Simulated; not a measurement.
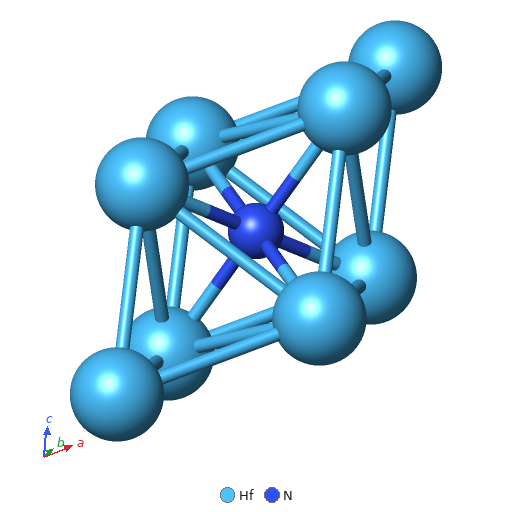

System: HfN, space group Fm-3m (No. 225). The picture shows the cell.

Starting cell:
```
CELL_PARAMETERS angstrom
0.00000 2.25900 2.25900
2.25900 0.00000 2.25900
2.25900 2.25900 0.00000
ATOMIC_POSITIONS crystal
Hf 0.00000 0.00000 0.00000
N 0.50000 0.50000 0.50000
```

Computed with an electronic-structure code: biaxial strain in the xy plane and strain along z of a crystal, fractional coordinates fixed, by plane-wave density functional theory with PAW datasets, free energies less that of the undisturbed cell. Level: PBEsol, no spin polarisation.

- wave cutoff: 420 eV
- k mesh: 18×18×18
- occupations: Gaussian
- smearing width: 0.15 eV
- k shift: (0, 0, 0) (mesh steps)
- start: as given

What does the calculation give for the map of the energy change over strain zz and strain xx = yy? The grid: strain zz −0.08, −0.04, 0, 0.04, 0.08 ; strain xx = yy −0.08, −0.04, 0, 0.04, 0.08.

At the origin the energy is lower than all eight neighbouring grid points, so a minimum lies at or close to the given structure. The energy change is least, 0 meV/atom, at strain zz of 0 and strain xx = yy of 0, and largest, 691 meV/atom, at strain zz of −0.08 and strain xx = yy of −0.08. Near the origin the softest direction lies along strain zz, turned by about 14° so that strain xx = yy takes the opposite sign; the curvature across the valley is 2.7 times that along it.

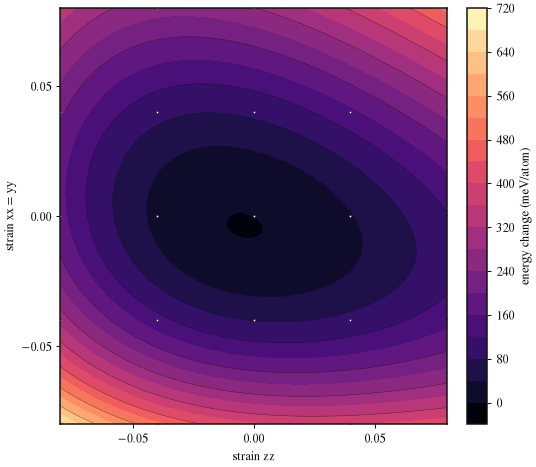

Keep in mind: no spin polarisation, a magnetic state may lie lower; reference crystal is not relaxed.

Timing: 25 of the runs behind this (PBEsol single point; inputs of 2 atoms) took 2.9 to 30 s of wall time each (median 23 s), on one thread of Intel Xeon 6975P-C (Granite Rapids) or Intel Xeon at 2.5 GHz (Skylake/Cascade Lake). Launch command: `dft run input.yaml --threads 1 --pin off --max-ram 2560MiB --backend cpu --events-out ev --progress --plain --runs-dir out`. The hosts were shared, so the times are rough. The program was a development build.
